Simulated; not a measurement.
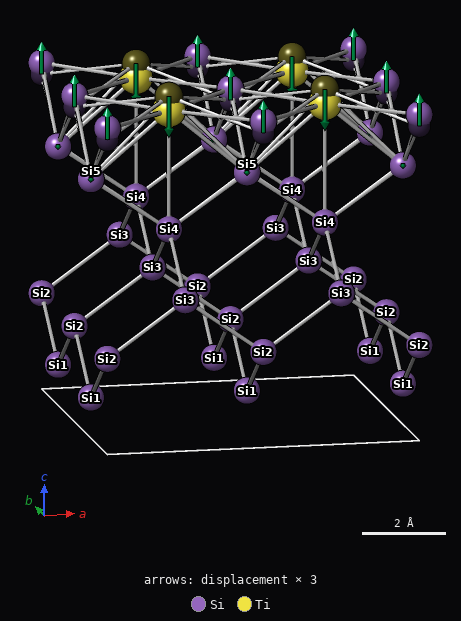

A constrained relaxation of a slab of composition TiSi$_{6}$. The starting structure is drawn faded, the final one solid; green arrows show the displacements, magnified 3 times.

Style: ball-and-stick. Shown: the 2 × 2 repeat of the cell, outlined in the plane, without the vacuum, slightly off an axis.

3 atoms are held fixed.

Theory: DFT PBEsol, scalar-relativistic, plane waves, PAW; settings changed.

Input
```yaml
crystal:
  lattice:
    - [3.8417168286, 0.0, 0.0]
    - [0.0, 3.8417168286, 0.0]
    - [0.0, 0.0, 25.7912600522]
  atoms:
    - { symbol: Si, position: [0.0, 0.5, 0.3295690084] }
    - { symbol: Si, position: [0.0, 0.0, 0.3822322752] }
    - { symbol: Si, position: [0.5, 0.0, 0.4348955421] }
    - { symbol: Si, position: [0.5, 0.5, 0.4872505127] }
    - { symbol: Si, position: [0.0, 0.5, 0.5400001606] }
    - { symbol: Si, position: [0.0, 0.0, 0.5916358895] }
    - { symbol: Ti, position: [0.5, 0.5, 0.6141241277], spin: 2.0 }
basis:
  ecutwfc: 420
kpoints:
  mp_grid: { grid: [8, 8, 1] }
hamiltonian:
  xc: pbesol
scf:
  occupations: { method: tetrahedron_uncorrected }
  lower_state_search: light
output:
  forces: true
  eigenvalues: true
magnetization:
  spin_polarized: true
relax:
  adjacent_minimum: "off"
  f_tol: 0.03
  max_steps: 70
  constraints: [{ sites: [0, 1, 2] }]
efield:
  axis: 3
  dipole_correction: true
  ramp_width: 0.04
```

Command:
```bash
dft run input.yaml --threads 2 --pin off --max-ram 5120MiB --backend cpu --events-out ev --progress --plain --runs-dir out
```

**What happened in the run?**

Ti7 moves most: 0.35 Å along the normal (−c). Largest moves by element: Ti 0.35 Å, Si 0.28 Å. The cell doesn't change. Near-neighbour distances that change, for instance: Si4–Ti7 3.272 → 2.931 Å, Si5–Ti7 2.710 → 2.507 Å, Si5–Si6 2.337 → 2.538 Å, Si6–Ti7 2.778 → 2.717 Å. Among the angles between lasting bonds that change: Ti7–Si6–Ti7 155.9° → 178.0°, Si5–Si6–Si5 110.5° → 98.4°, Si5–Si6–Ti7 133.4° → 121.6°. After 5 geometry steps the energy has fallen by 0.580 eV per cell of the calculation. The largest force component left free by the constraints goes from 1.7 to 0.0015 eV/Å. The program noted that the starting moments weren't kept. The run took 89 s on 2 threads of Intel(R) Xeon(R) 6975P-C (Granite Rapids), on a shared host, peak memory 0.85 GiB.
